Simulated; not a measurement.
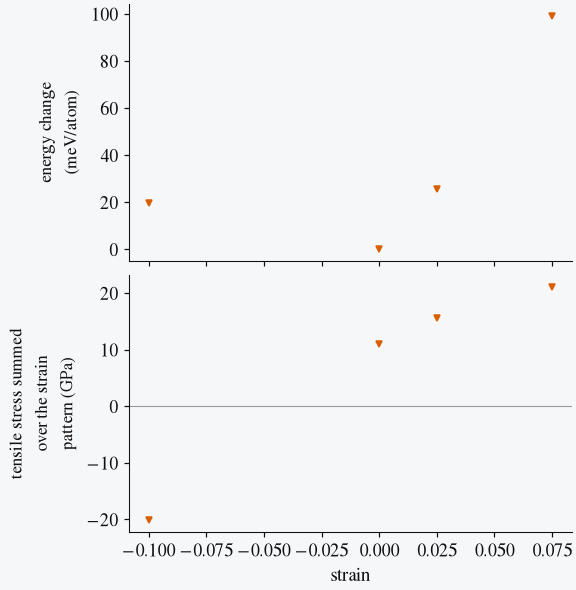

The picture above shows the energy change and tensile stress summed over the strain pattern against strain for AlFe, space group Pm-3m (No. 221).

Starting cell:
```yaml
crystal:
  lattice:
    - [2.91000, 0.00000, 0.00000]
    - [0.00000, 2.91000, 0.00000]
    - [0.00000, 0.00000, 2.91000]
  atoms:
    - { symbol: Al, position: [0.00000, 0.00000, 0.00000] }
    - { symbol: Fe, position: [0.50000, 0.50000, 0.50000] }
```

Method: homogeneous strain of a crystal along one Voigt pattern with engineering shear, fractional coordinates fixed, by plane-wave density functional theory with PAW datasets, free energies less that of the undisturbed cell; scalar-relativistic. Level: PBEsol, collinear spin.

| setting | value |
| --- | --- |
| wave cutoff | 420 eV |
| k mesh | 16×16×16 |
| occupations | Gaussian |
| smearing width | 0.15 eV |
| k shift | (0, 0, 0) (mesh steps) |
| start | as given |
| strain pattern | (0, 0, 1, 0, 0, 0) (xx yy zz yz xz xy with engineering shear) |

The point at strain −0.050 is left out of the plot. What does the calculation give there?

| strain | energy change (meV/atom) | tensile stress summed over the strain pattern (GPa) |
| --- | --- | --- |
| −0.050 | −20 | −1.6 |

Limits of the calculation: reference crystal is not relaxed; state may not be the lowest.

Run times: 5 of the runs behind this (PBEsol single point; inputs of 2 atoms) took 11 to 30 s of wall time each (median 26 s), on one thread of Arm Neoverse V1 (where recorded). Launch command of the longest: `dft run input.yaml --threads 1 --pin off --max-ram 1228MiB --backend cpu --events-out ev --progress --plain --runs-dir out`. Some hosts were shared, and the program was a development build.
